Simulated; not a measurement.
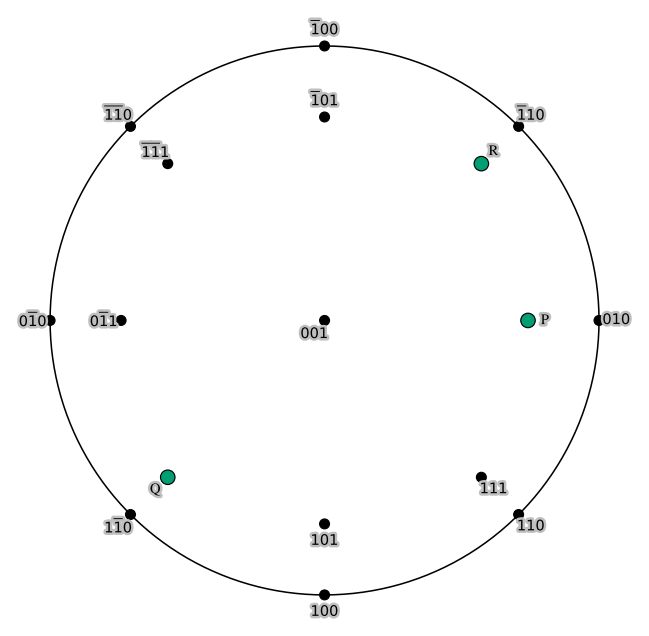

For BaZn₂P₂, a calculation's input that goes back to an entry of the Crystallography Open Database (an earlier step may have relaxed or displaced it): stereographic projection of plane normals (upper hemisphere) centred on (0 0 1). Geometry calculated from the standardised cell; symmetry tolerance 0.002 Å.

a = 4.019 Å, b = 4.019 Å, c = 13.228 Å, α = 90.00°, β = 90.00°, γ = 90.00°.

Q: Index the poles marked P, Q, R.

A: P is (0 1 1), 73.1° from the centre; Q is (1 −1 1), 77.9° from the centre; R is (−1 1 1), 77.9° from the centre.

Q: What is the angle between the normals of (0 0 1) and (1 −1 0), and what are their d_hkl = 1/|g|?

A: 90.0°; d = 13.228 Å and 2.842 Å.

Time and hardware: the run behind this (5 atoms in its input) took 4.1 min (wall time) on 2 threads (processor not recorded). The program was a development build.
